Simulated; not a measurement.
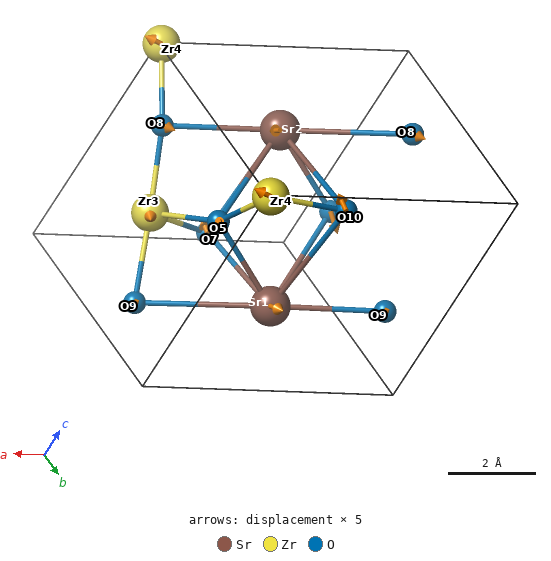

A relaxation of crystalline SrZrO$_{3}$ (set up in P1) (coarse preliminary run). The starting structure is drawn; orange arrows show the displacements (the part carried along by the change of the cell is left out), magnified 5 times.

Style: ball-and-stick. Shown: the cell of the calculation, from a free direction.

Level of theory: DFT PBE, scalar-relativistic, plane waves, PAW. (plane-wave cutoff 420 eV; k-point mesh 4 × 4 × 4; occupations gaussian; smearing width 0.1 eV; no spin polarisation; cell and atoms relaxed; force threshold 0.025 eV/Å; at most 60 steps)

Question: Describe the change and its energy.

Answer: The largest moves relative to the cell, 0.11 Å, are those of O atoms. By element the largest moves are O 0.11 Å, Sr 0.11 Å, Zr 0.10 Å. Cell: a 5.837 → 5.846 Å (+0.1 %), b 5.852 → 5.843 Å (−0.1 %), c 5.779 → 5.839 Å (+1.0 %), α 89.1° → 90.4°, β 120.3° → 119.7°, γ 120.4° → 119.8°. Volume +1.7 %. Some distances before and after: O–Sr 2.821 → 2.637 Å, O–Sr 3.045 → 3.224 Å, Sr–Zr 3.735 → 3.581 Å, Sr–Zr 3.673 → 3.529 Å. Bond angles that change, for instance: O–Zr–O 170.7° → 179.9°, Sr–O–Sr 162.4° → 170.9°, O–Zr–O 171.9° → 180.0°. Within 0.06 Å the space group is P1 at the start and Imma at the end; at a tighter tolerance small leftover displacements or strains of the cell lower it. The energy falls by 0.352 eV per cell of the calculation in 3 accepted moves (4 points after the start). The largest force component goes from 1.6 to 0.0054 eV/Å. Pressure: 3.57 GPa at the start and 0.11 GPa at the end. At 1 point the geometry stayed and the basis and grid were re-selected for the new cell (energy shift of 9.3 meV per cell of the calculation at most each time).

Cost: a run of the PBE cell relaxation behind this (10 atoms in its input) took 69 s of wall time on one thread of Intel Xeon 6975P-C (Granite Rapids), with a peak memory of 0.54 GiB. Command: `dft run input.yaml --threads 1 --pin off --max-ram 2560MiB --backend cpu --events-out ev --progress --plain --runs-dir out`. The host was shared, so the time is rough. The program was a development build.
